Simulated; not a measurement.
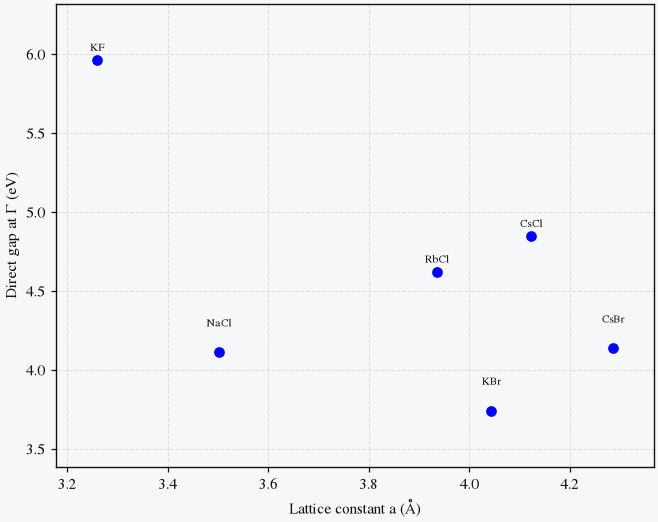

Direct gap at Γ, for six CsCl-type crystals against the lattice constant, each in its database cell. All by the program with LDA, without spin-orbit coupling, no moments; potentials: JTH PAW (KF); built-in PAW (NaCl); built-in PAW set (RbCl, KBr, CsCl and CsBr).

### Does the value at Γ follow the lattice constant?

No: there is no clear trend (correlation −0.60). More than one element changes from compound to compound, so size isn't the only cause. The lowest value is 3.74 eV (KBr) and the highest 5.96 eV (KF).

```
compound  a (Å)  k mesh  Γ (eV)  smallest gap found (eV)
      KF  3.259   8×8×8    5.96                     5.91
    NaCl  3.502   8×8×8    4.11                     3.60
    RbCl  3.936   6×6×6    4.62                     4.52
     KBr  4.043   6×6×6    3.74                     3.47
    CsCl  4.123   6×6×6    4.85                     4.85
    CsBr  4.286   6×6×6    4.13                     4.13
```

The PAW data sets were made with another functional. LDA, GGA and most meta-GGA functionals understate gaps. Spin-orbit coupling is left out, which matters for Cs and Br. The usual form of KF is rocksalt. The usual form of NaCl is rocksalt. The usual form of RbCl is rocksalt. The usual form of KBr is rocksalt. The cells aren't all at rest for this functional, so they lie at different pressures. In KF, NaCl, RbCl and KBr the smallest gap is indirect or lies off these points.

Time and hardware: 6 timed runs behind this (inputs of 2 atoms) took 1.9 to 14 s of wall time each (median 3.8 s), on 1 to 2 threads of various Arm Neoverse and Intel Xeon processors (where recorded). Some hosts were shared, and the program was a development build.
